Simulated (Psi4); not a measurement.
**BHLYP/def2-SVPD run of CHF3 (trifluoromethane)**

Aim: the vertical electron affinity of CHF3 (trifluoromethane) at BHLYP/def2-SVPD, from 2 runs. 

Program for the calculation: Psi4 1.11.

**Experimental background.**

NIST CCCBDB quotes, for the gas: dipole moment 1.65 D.

The runs below are set against these values where they give the same quantity.

## Step 1: The molecule

CHF3: 5 atoms, total charge 0, spin state singlet. SMILES: `FC(F)F`. Geometry: relaxed at PBE0-D4/def2-TZVP.

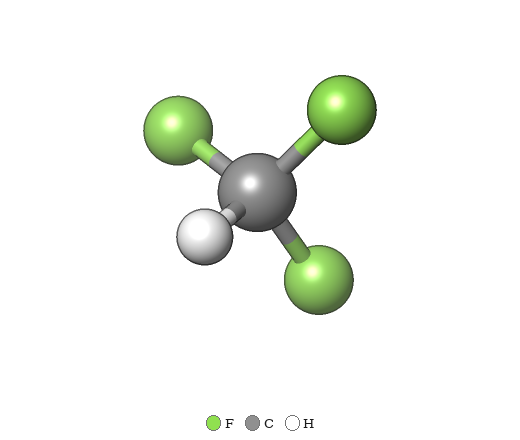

Viewed from a chosen angle; fluorine green, carbon grey, hydrogen white.

## Step 2: A single-point energy at BHLYP/def2-SVPD

chf3.py reads:

```python
import psi4

psi4.set_memory(1600000000)
psi4.set_num_threads(1)
psi4.set_output_file('psi4.out', False)

mol = psi4.geometry("""
0 1
F     -0.668650    -0.329700     1.079190
C      0.019500     0.056360     0.006820
F      1.047350    -0.773770    -0.157470
F     -0.772570    -0.035090    -1.059420
H      0.374370     1.082210     0.130870
symmetry c1
no_reorient
no_com
""")

psi4.set_options({
    'basis': 'def2-SVPD',
    'puream': True,
    'e_convergence': 1e-09,
    'd_convergence': 1e-08,
    'scf_type': 'pk',
    'dft_radial_points': 99,
    'dft_spherical_points': 590,
})

result, w = psi4.energy('BHHLYP', molecule=mol, return_wfn=True)
psi4.oeprop(w, 'MULLIKEN_CHARGES', 'QUADRUPOLE', 'LOWDIN_CHARGES')
print('E =', round(result, 9))
```

On the command line:

```console
$ python chf3.py
```

psi4.out, shortened:

```text
[...]
  Running in c1 symmetry.
[...]
  Nuclear repulsion =  133.952934315841162
[...]
  Multiplicity = 1
[...]
  Nalpha       = 17
  Nbeta        = 17
[...]
    Number of basis functions: 97
[...]
   @RKS iter   1:  -337.80017780252780   -2.09151e-01   4.76008e-03 ADIIS/DIIS
[...]
   @RKS iter  10:  -337.86808888584670   -1.08002e-12   5.89930e-09 DIIS
[...]
    Orbital Energies [Eh]
    ---------------------
    Doubly Occupied:
       1A    -25.366760     2A    -25.366758     3A    -25.366755
       4A    -10.872320     5A     -1.484101     6A     -1.388581
       7A     -1.388578     8A     -0.835673     9A     -0.723625
      10A     -0.708088    11A     -0.708087    12A     -0.587361
      13A     -0.587360    14A     -0.548853    15A     -0.548852
      16A     -0.527275    17A     -0.494467
[...]
  @RKS Final Energy:  -337.86808888584670
   => Energetics <=
    Nuclear Repulsion Energy =            133.9529343158411621
    One-Electron Energy =                -734.8276678525058969
    Two-Electron Energy =                 282.2015265100213810
    DFT Exchange-Correlation Energy =     -19.1948818592033419
    Empirical Dispersion Energy =           0.0000000000000000
    VV10 Nonlocal Energy =                  0.0000000000000000
    Total Energy =                       -337.8680888858467029
[...]
 Multipole Moments:
 ------------------------------------------------------------------------------------
     Multipole            Electronic (a.u.)      Nuclear  (a.u.)        Total (a.u.)
 ------------------------------------------------------------------------------------
 L = 1.  Multiply by 2.5417464519 to convert [e a0] to [Debye]
 Dipole X            :          5.9926851           -5.7702031            0.2224820
 Dipole Y            :         17.3230940          -16.6799889            0.6431051
 Dipole Z            :          2.0951012           -2.0173015            0.0777997
 Magnitude           :                                                    0.6849344
 L = 2.  Multiply by 1.3450342976 to convert [e a0^2] to [Debye ang]
 Quadrupole XX       :        -85.8586477           69.3162526          -16.5423952
 Quadrupole XY       :         17.2819261          -16.6192377            0.6626884
[...]
  Mulliken Charges: (a.u.)
   Center  Symbol    Alpha    Beta     Spin     Total
       1     F     4.71597  4.71597  0.00000 -0.43193
       2     C     2.20533  2.20533  0.00000  1.58934
       3     F     4.71597  4.71597  0.00000 -0.43193
       4     F     4.71597  4.71597  0.00000 -0.43194
       5     H     0.64676  0.64676  0.00000 -0.29353
   Total alpha = 17.00000, Total beta = 17.00000, Total charge =  0.00000
  Lowdin Charges: (a.u.)
   Center  Symbol    Alpha    Beta     Spin     Total
       1     F     4.55267  4.55267  0.00000 -0.10535
[...]
```

Standard output:

```text
E = -337.868088886
```

It took 12 s on 1 thread of AMD EPYC 7R43 (Zen 3), shared host; peak memory 0.75 GiB.

## Step 3: The doublet anion: energy and gradient at UBHLYP/def2-SVPD

chf3.dat reads:

```
memory 1.6 GB

molecule molecule1 {
  -1 2
  F     -1.26356537    -0.62304270     2.03937354
  C      0.03684966     0.10650496     0.01288793
  F      1.97920466    -1.46221338    -0.29757517
  F     -1.45994571    -0.06631049    -2.00201365
  H      0.70745677     2.04508051     0.24730846
  units bohr
  symmetry c1
  no_reorient
  no_com
}

set basis def2-SVPD
set reference uks
set puream true
set e_convergence 1e-09
set d_convergence 1e-08
set scf_type pk
set dft_radial_points 99
set dft_spherical_points 590
set maxiter 100

e_tot, wfn = gradient("bhhlyp", return_wfn=True)
oeprop(wfn, "QUADRUPOLE", "LOWDIN_CHARGES", "DIPOLE")
```

On the command line:

```console
$ psi4 chf3.dat chf3.out -n 1
```

chf3.out, shortened:

```text
[...]
  Running in c1 symmetry.
[...]
  Nuclear repulsion =  133.952934405460695
[...]
  Multiplicity = 2
[...]
  Nalpha       = 18
  Nbeta        = 17
[...]
    Number of basis functions: 97
[...]
   @UKS iter   1:  -337.72058146209292   -1.29555e-01   4.60183e-03 DIIS/ADIIS
[...]
   @UKS iter  12:  -337.79261849812281   -2.88196e-11   8.21192e-09 DIIS
[...]
   @S^2 Observed:                7.503050806E-01
[...]
  @UKS Final Energy:  -337.79261849812281
   => Energetics <=
    Nuclear Repulsion Energy =            133.9529344054606952
    One-Electron Energy =                -741.0383428185571120
    Two-Electron Energy =                 288.5583269668073285
    DFT Exchange-Correlation Energy =     -19.2655370518337605
    Empirical Dispersion Energy =           0.0000000000000000
    VV10 Nonlocal Energy =                  0.0000000000000000
    Total Energy =                       -337.7926184981228062
[...]
  -Total Gradient:
     Atom            X                  Y                   Z
    ------   -----------------  -----------------  -----------------
       1       -0.000809256438     0.000296892440     0.001897154188
       2       -0.001676521352    -0.004853734862    -0.000580173706
       3        0.002042300219    -0.000441178381    -0.000154792468
       4       -0.000992750374     0.000796386598    -0.001653712012
       5        0.001446496914     0.004187543736     0.000503848681
[...]
 Multipole Moments:
 ------------------------------------------------------------------------------------
     Multipole            Electronic (a.u.)      Nuclear  (a.u.)        Total (a.u.)
 ------------------------------------------------------------------------------------
 L = 1.  Multiply by 2.5417464519 to convert [e a0] to [Debye]
 Dipole X            :          5.5548996           -5.7702031           -0.2153035
 Dipole Y            :         16.0576278          -16.6799889           -0.6223611
 Dipole Z            :          1.9420230           -2.0173015           -0.0752785
 Magnitude           :                                                    0.6628391
 L = 2.  Multiply by 1.3450342976 to convert [e a0^2] to [Debye ang]
 Quadrupole XX       :        -96.3894897           69.3162525          -27.0732372
 Quadrupole XY       :         16.7763005          -16.6192377            0.1570628
[...]
```

Run time: 26 s. Hardware: 1 thread of AMD EPYC 7R43 (Zen 3), shared host; peak memory 0.75 GiB.

## Step 4: Summary of results

Level: BHLYP/def2-SVPD.

| quantity | value |
| --- | --- |
| singlet CHF3: total energy | -337.86809 Eh |
| singlet CHF3: dipole moment | 1.74 D |
| singlet CHF3: HOMO energy | -13.46 eV |
| singlet CHF3: LUMO energy | 1.15 eV |
| singlet CHF3: HOMO–LUMO gap | 14.60 eV |
| doublet anion: total energy | -337.79262 Eh |
| doublet anion: HOMO energy (highest over α and β) | 2.99 eV |
| doublet anion: LUMO energy (lowest over α and β) | 5.18 eV |
| doublet anion: ⟨S²⟩ | 0.750 |
| doublet anion: largest force on an atom | 0.266 eV/Å |
| vertical electron affinity (to the doublet anion) | -2.054 eV |

The anion lies 2.05 eV (47 kcal/mol) above the neutral: the electron isn't bound at this level, and such a value depends on the basis. Mulliken charges (singlet CHF3) run from -0.43 on F4 to +1.59 on C2; in a basis this large or diffuse they mean little. At BHLYP/def2-SVPD: The measured dipole moment is 1.65 D (NIST CCCBDB); the computed value is 0.09 D (6 %) too high. The HOMO (doublet anion) lies at positive energy, 2.99 eV; only total energies tell whether the electron is bound.
